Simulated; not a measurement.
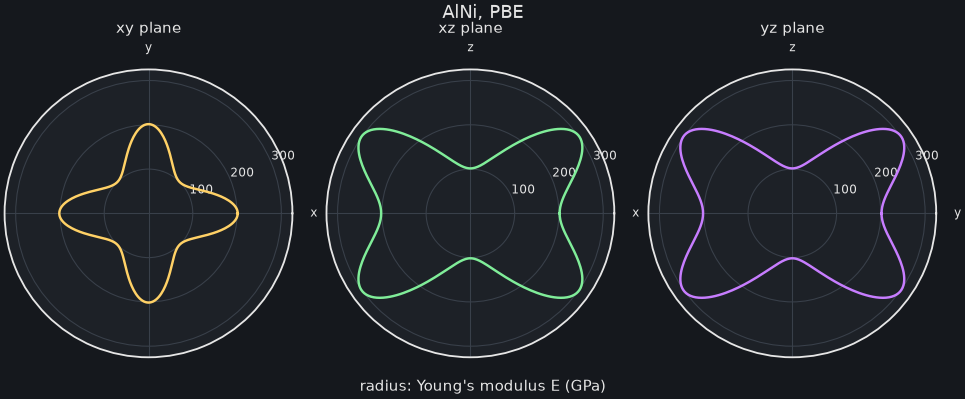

Plotted: Young's modulus as a function of direction in the xy, xz and yz planes for AlNi, space group Pm-3m (No. 221).

The given structure:
```yaml
crystal:
  lattice:
    - [2.03372, -2.03372, 0.00000]
    - [2.03372, 2.03372, 0.00000]
    - [0.00000, 0.00000, 2.87793]
  atoms:
    - { symbol: Al, position: [0.00000, 0.00000, 0.00000] }
    - { symbol: Ni, position: [0.50000, 0.50000, 0.50000] }
```

Method: elastic stress-strain coefficients at zero temperature from small strains of the given cell, Voigt order xx yy zz yz xz xy, Cartesian axes of the cell vectors; plane waves with PAW datasets, Γ-centred k mesh. Level: PBE, no spin polarisation.

```json
{"setting": "wave cutoff", "value": "420 eV"}
{"setting": "k mesh", "value": "16×16×14"}
{"setting": "occupations", "value": "Fermi–Dirac"}
{"setting": "smearing width", "value": "0.15 eV"}
{"setting": "ions", "value": "relaxed"}
{"setting": "strain amplitude", "value": "0.005"}
```

This calculation gives: bulk modulus 171.4 GPa, shear modulus 75.8 GPa, least Young's modulus over all directions 99.8 GPa and largest 301.0 GPa.

Now the cell is compressed by 3.7 % in volume, to 11.46 Å³/atom. Predict the effect.

The bulk modulus rises from 171.4 to 200.7 GPa (+17 %), the shear modulus rises from 75.8 to 86.0 GPa (+13 %), the least Young's modulus over all directions rises from 99.8 to 114.0 GPa (+14 %) and the largest rises from 301.0 to 342.7 GPa (+14 %). The shift of the bulk modulus amounts to a pressure derivative K′ = −d ln K/d ln V of 4.19.

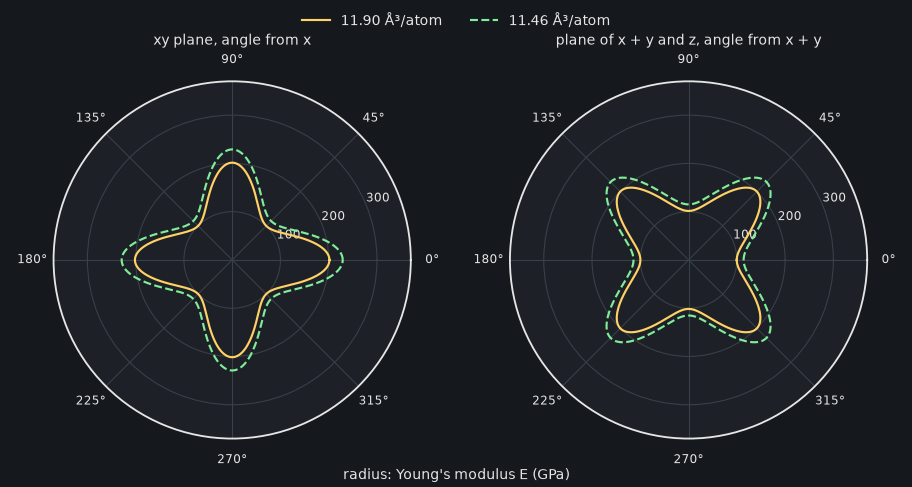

The two results together.

For both, limits of the calculation: metal sensitive to the k mesh; no spin polarisation, a magnetic state may lie lower.

Of two timed runs behind this (PBE elastic-constant; inputs of 2 atoms), the shorter needed 60 s of wall time and the longer 62 s, on one thread of AMD EPYC 9R45 (Zen 5). Launch command: `dft run input.yaml --threads 1 --pin off --max-ram 3072MiB --backend cpu --events-out ev --progress --plain --runs-dir out`. The hosts were shared with other jobs. The program was a development build.
